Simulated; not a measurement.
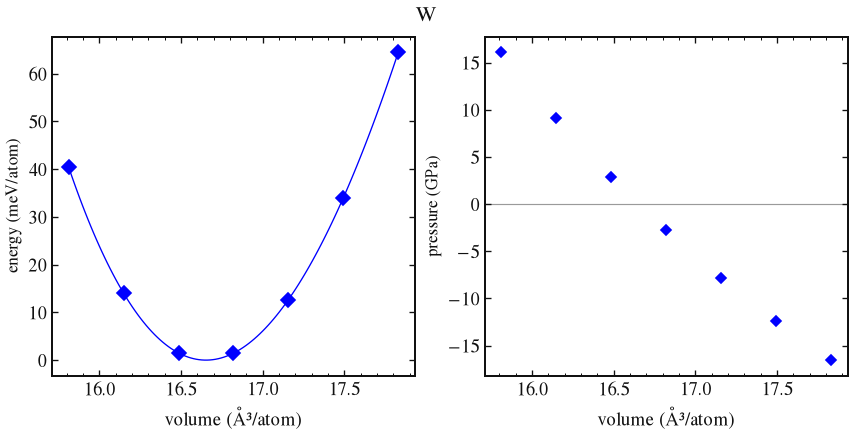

The picture above shows the energy and pressure against volume for W, space group Pbcm (No. 57).

Cell as given: a = 2.810 Å, b = 4.864 Å, c = 4.924 Å, α = 90.00°, β = 90.00°, γ = 90.00°; 4 atoms.

Calculation: plane-wave DFT, no spin polarisation; energies at scaled volumes of the given cell, shape and fractions fixed, counted from the fit's minimum, third-order Birch-Murnaghan fit. Level: PBE.

| setting | value |
| --- | --- |
| k mesh | 9×6×6 |
| occupations | Fermi–Dirac |
| smearing width | 0.05 eV |
| potentials | built-in PAW |
| wave cutoff | 420 eV |
| density cutoff | 1680 eV |

What equilibrium volume and bulk modulus follow from the curve?

A third-order Birch–Murnaghan fit gives V0 = 16.65 Å³/atom, B0 = 279 GPa and B′ = 4.2.

Read off the course of the pressure.

It falls from 16.11 GPa at volume 15.81 Å³/atom to −16.54 GPa at 17.83 Å³/atom, and changes sign near 16.66 Å³/atom.

Note: the atomic fractions, and in a volume scan the shape, are frozen while scaling, which makes layered, chain and framework solids too stiff.

The PBE equation of state behind this (4 atoms in its input) took 47 s (wall time) on 2 threads of Intel Xeon at 2.5 GHz (Skylake/Cascade Lake). The host was shared with other jobs. The program was a development build.
